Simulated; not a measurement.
System: YRh$_{2}$.

```
Y Rh
1.0
     7.48345    0.00000    0.00000
     0.00000    7.48345    0.00000
     0.00000    0.00000    7.48345
Y Rh
8 16
Cartesian
  0.0000 0.0000 0.0000
  3.7417 3.7417 0.0000
  3.7417 0.0000 3.7417
  0.0000 3.7417 3.7417
  1.8709 1.8709 1.8709
  5.6126 5.6126 1.8709
  5.6126 1.8709 5.6126
  1.8709 5.6126 5.6126
  4.6772 0.9354 0.9354
  0.9354 4.6772 0.9354
  0.9354 0.9354 4.6772
  4.6772 4.6772 4.6772
  4.6772 2.8063 2.8063
  0.9354 6.5480 2.8063
  0.9354 2.8063 6.5480
  4.6772 6.5480 6.5480
  6.5480 2.8063 0.9354
  2.8063 6.5480 0.9354
  2.8063 2.8063 4.6772
  6.5480 6.5480 4.6772
  6.5480 0.9354 2.8063
  2.8063 4.6772 2.8063
  2.8063 0.9354 6.5480
  6.5480 4.6772 6.5480
```

Space group Fd-3m; computed without spin polarisation.

Method: DFT r2SCAN, scalar-relativistic, plane waves, PAW.

What will maps of the valence pseudo-density and electron localisation function show?

Rh–Rh (2.65 Å): ρ at the midpoint is about 0.4 e/Å³; the ELF is about 0.25 at the midpoint (no shared electron pair shows on this line).
Y–Rh (3.10 Å): the density is about 0.19 e/Å³ at the midpoint; the ELF is about 0.20 at the midpoint; no localised pair shows between them.
Y–Y (3.24 Å): ρ at the midpoint is about 0.09 e/Å³; the ELF is about 0.05 at the midpoint: no shared electron pair shows on this line.

Does the calculation give a band gap?

It has no gap at the Fermi level at this level of theory.

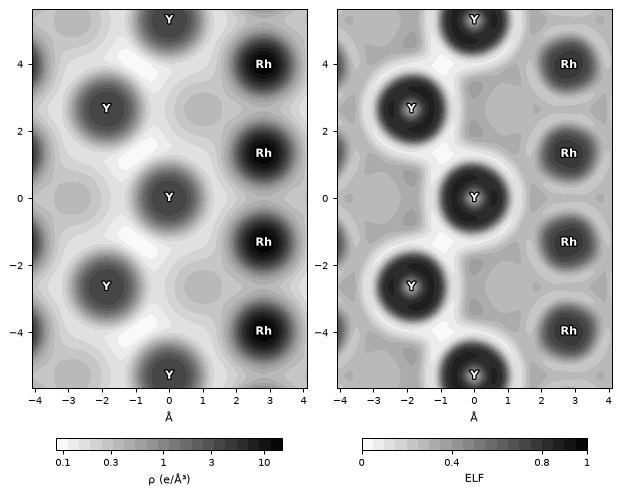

Computed valence pseudo-density and electron localisation function on the (101) plane of the conventional cell, in this order. 

Run time: the run behind this (6 atoms in its input) needed 92 s (wall time) on one thread of Arm Neoverse V1, with a peak memory of 0.74 GiB. The command was `dft run input.yaml --threads 1 --pin off --max-ram 2560MiB --backend cpu --events-out ev --progress --plain --runs-dir out`. The host was shared, and the program was a development build.
